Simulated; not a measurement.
# SiO$_{2}$: what the fields show

Input file:

```
crystal:
  lattice:
    - [-2.4756687668, 2.5133693064, 3.6893905427]
    - [2.4756687668, -2.5133693064, 3.6893905427]
    - [2.4756687668, 2.5133693064, -3.6893905427]
  atoms:
    - { symbol: Si, position: [0.0, 0.0, 0.0] }
    - { symbol: Si, position: [0.75, 0.25, 0.5] }
    - { symbol: O, position: [0.9670112748, 0.625, 0.8420112748] }
    - { symbol: O, position: [0.375, 0.2170112748, 0.3420112748] }
    - { symbol: O, position: [0.7829887252, 0.125, 0.1579887252] }
    - { symbol: O, position: [0.875, 0.0329887252, 0.6579887252] }
basis:
  ecutwfc: 420
kpoints:
  mp_grid: { grid: [6, 6, 6] }
hamiltonian:
  xc: pbe
scf:
  occupations: { method: gaussian, width: 0.05 }
output:
  forces: true
  stress: true
  eigenvalues: true
  write_density: true
  write_potential: true
  elf: true
  volumetric_format: npy
```

Launched as:

```sh
dft run input.yaml --threads 1 --pin off --max-ram 2560MiB --backend cpu --events-out ev --progress --plain --runs-dir out
```

Below, planes, directions and counts refer to the conventional cell (a = 4.95 Å, b = 5.03 Å, c = 7.38 Å, α = 90.00°, β = 90.00°, γ = 90.00°).

Space group I2₁2₁2₁; changed on purpose from its base cell (strain -0.0150 x Voigt [1, 0, 0, 0, 0, 0], atoms carried along); not relaxed (largest force 0.4 eV/Å); computed pressure about 2 GPa in this cell.

Computed with an electronic-structure code, DFT PBE, scalar-relativistic, plane waves, PAW.

Core electrons are frozen (PAW), and the valence fields are smoothed inside the atomic spheres.

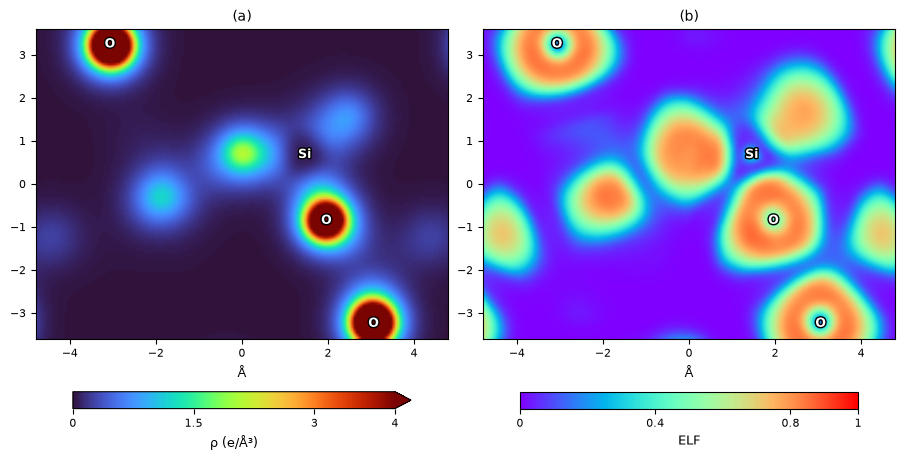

Figure 1. (a) valence pseudo-density; (b) ELF on the (111) plane of the conventional cell.

**Describe what can be read from this map.**

- The plane passes through Si and O nuclei.
- Atoms just off the plane (Si, 0.7 Å away and O, 0.6 Å away) can leave unmarked features too.
- Si–O (1.62 Å): ρ at the midpoint is about 1.2 e/Å³; the ELF peaks at about 0.85 between the atoms; a short, strongly polar bond.
- The density dies away to nearly zero in the voids.
- The ELF also peaks beside O, away from the bonds: lone-pair regions.

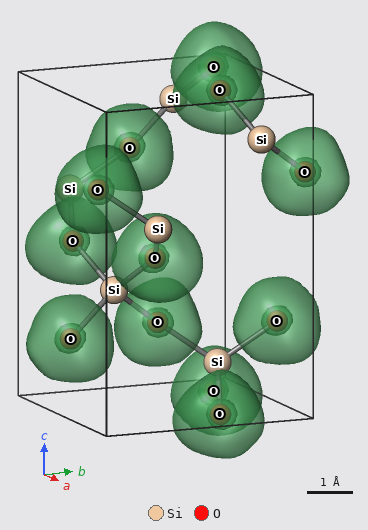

Figure 2. Isosurface of the ELF at 0.65 (green), seen slightly off an axis. Only the valence region is drawn (cores and ρ < 0.01 e/Å³ removed). Sticks mark near contacts.

**Identify the bonds, lone pairs and shells in this picture.**

The surface consists of eight regions on O in which the atom's valence shell and bonds are merged, counted in one cell of 12 atoms. Any copies at cell faces, edges or corners count once. Along the contacts the grid gives the following. Si–O (1.61 Å): the ELF peaks at about 0.85 between the atoms, as expected for a polar covalent bond.

**Does the calculation give a band gap?**

It is gapped, with a Kohn–Sham gap of 5.8 eV on the k-point mesh (the band edges may lie off the mesh, which would make the gap smaller).

Run time: the PBE single point behind this (6 atoms in its input) took 10 s of wall time on one thread of Arm Neoverse V2, with a peak memory of 0.34 GiB. The host was shared, and the program was a development build.
